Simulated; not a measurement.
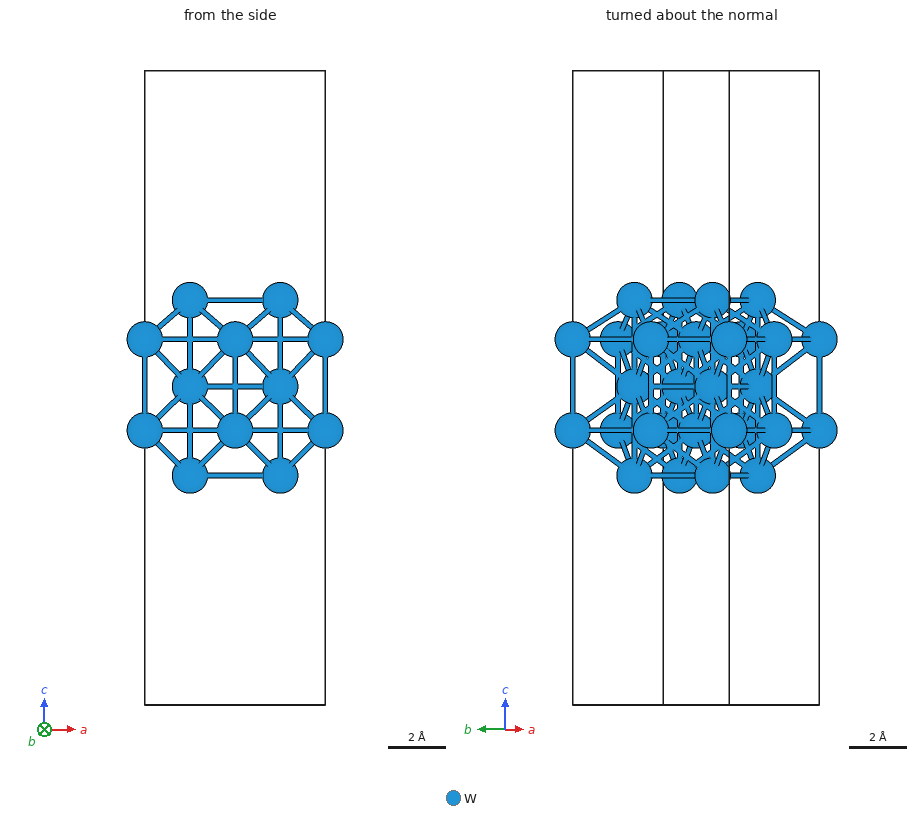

A ball-and-stick picture of a periodic slab, seen from the side and turned about the normal. The surface normal points up in side views; the box is the simulation cell.

The cell holds 20 W. The slab was cut from bulk W (Im-3m).

Question: Give the thickness from the bottom atom to the top atom.

Answer: About 6 Å from the lowest to the highest atom, with about 16 Å of vacuum to the next image.

Question: Write the layer sequence, upper face first.

Answer: Five planes: W / W / W / W / W.

Question: Which (hkl) is this?

Answer: (1 0 0).

Run with DFT PBE, scalar-relativistic, plane waves, PAW and these settings: wavefunction cutoff 420 eV, a 3×3×1 sampling of the Brillouin zone, Gaussian smearing of 0.1 eV, no spin polarisation.

Question: How large is the work function at the top and at the bottom?

Answer: 4.07 eV at the top and 4.22 eV at the bottom.

The initial geometry was a structure based on an entry of the Crystallography Open Database, from which, or from its relaxed cell, a slab was cut. The atoms were relaxed in a fixed cell with the program, DFT PBE, scalar-relativistic, plane waves, PAW, but for eight held in place.

Some atoms or directions were held in place while the rest relaxed, and force components of up to 1.5 eV/Å remain.

Timing: a run of the PBE relaxation behind this (20 atoms in its input) took 83 s (wall time) on 4 threads of Arm Neoverse V2, with a peak memory of 2 GiB. The command was `dft run input.yaml --threads 4 --pin off --max-ram 10240MiB --backend cpu --events-out ev --progress --plain --runs-dir out`. The host was shared, so the time is rough. The program was a development build.
